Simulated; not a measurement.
```
Bi O
1.0
     3.85352    0.00000    0.00000
    -1.92676    3.33725    0.00000
     0.00000    0.00000    5.92726
Bi O
2 3
Direct
  0.33333 0.66667 0.24352
  0.66667 0.33333 0.75648
  0.00000 0.00000 0.00000
  0.33333 0.66667 0.63152
  0.66667 0.33333 0.36848
```

Space group P-3m1; a cell that goes back to a database of computed crystals (as listed there, or changed since), not necessarily the ambient phase.

These are results of an electronic-structure code, Kohn-Sham DFT of a periodic cell, PBE0, built-in PAW, not measurements.

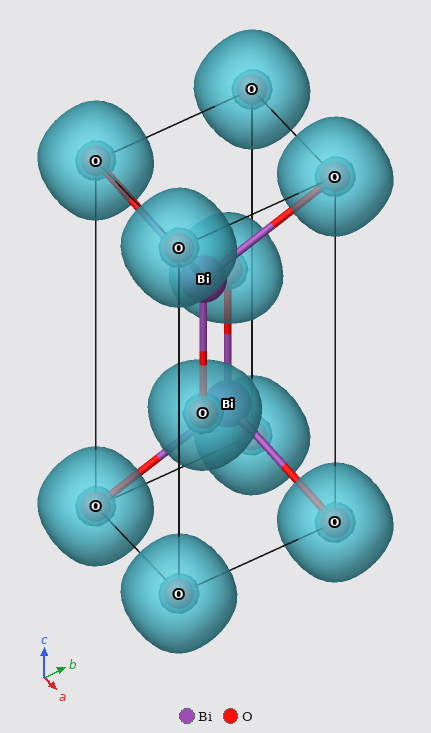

Bi2O3. Isosurface of the electron localisation function at 0.65 (cyan), seen at an oblique angle. Only the valence region is drawn (cores and ρ < 0.01 e/Å³ removed). Sticks mark near contacts.

Where are the electrons localised?

Answer. The ELF exceeds this value in three regions wrapped around O (the valence shell of each), counted in one cell of 5 atoms. Regions shared between cells count once. Profiles from the grid: Bi–O (2.30 Å): the ELF peaks at about 0.85 in the valence shell of O, 0.6 Å from its nucleus, and drops to about 0.20 between the two atoms: no localised pair shows between them. Bi–O (2.34 Å): the ELF peaks at about 0.85 in the valence shell of O, 0.6 Å from its nucleus, and drops to about 0.20 between the two atoms (no shared electron pair shows on this line).

Timing: the PBE0 band structure behind this (5 atoms in its input) took 97 s on one NVIDIA H100 GPU, with 2 threads of AMD EPYC 7R13 (Zen 3). The host was shared, and the program was a development build.
